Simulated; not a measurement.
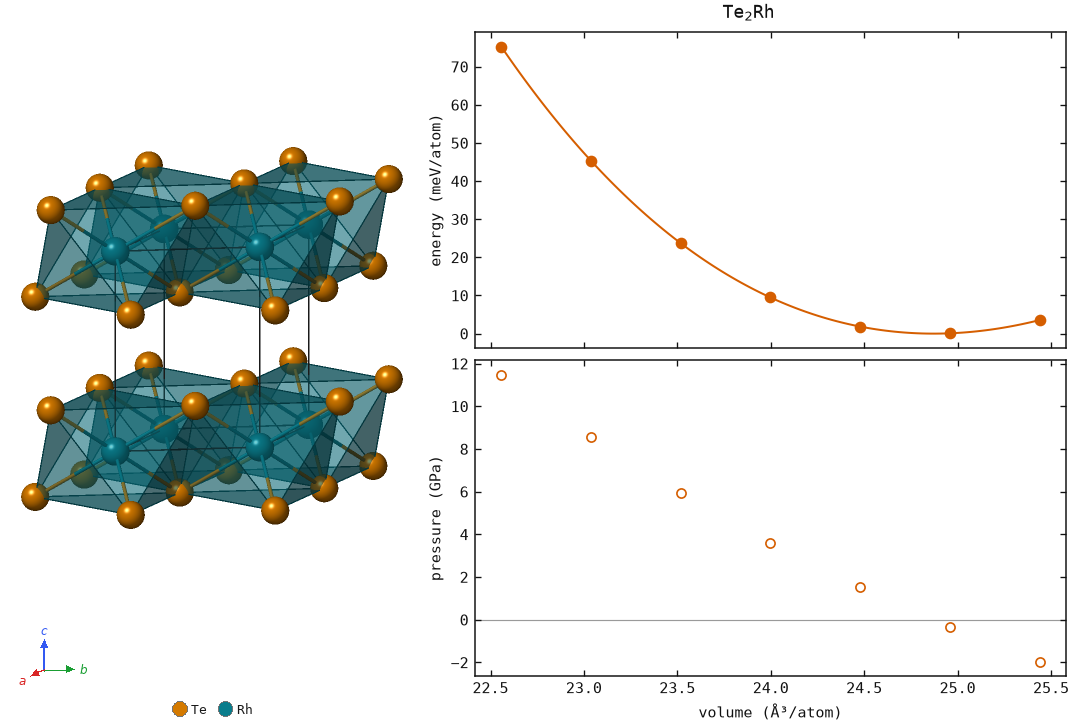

The figure shows the energy and pressure against volume for Te₂Rh, space group P-3m1 (No. 164). The conventional cell is drawn beside the plot.

Cell as given: a = 3.920 Å, b = 3.920 Å, c = 5.410 Å, α = 90.00°, β = 90.00°, γ = 120.00°; 3 atoms.

Calculation: plane-wave DFT, no spin polarisation; energies at scaled volumes of the given cell, shape and fractions fixed, counted from the fit's minimum, third-order Birch-Murnaghan fit. Level: PBE.

| setting | value |
| --- | --- |
| k mesh | 8×8×5 |
| occupations | Fermi–Dirac |
| smearing width | 0.05 eV |
| potentials | built-in PAW |
| wave cutoff | 420 eV |
| density cutoff | 1680 eV |

Q: Give the fitted equation-of-state parameters.

A: A third-order Birch–Murnaghan fit gives V0 = 24.87 Å³/atom, B0 = 92.2 GPa and B′ = 5.0.

Q: How does the pressure vary with volume?

A: It falls from 11.48 GPa at volume 22.56 Å³/atom to −1.96 GPa at 25.44 Å³/atom, and changes sign near 24.88 Å³/atom.

Caveats: shape and atomic fractions are frozen while scaling, which makes layered, chain and framework solids too stiff.

Timing: the PBE equation of state behind this (3 atoms in its input) took 26 s of wall time on 2 threads of Intel Xeon at 2.7 GHz. The host was shared, so the time is rough. The program was a development build.
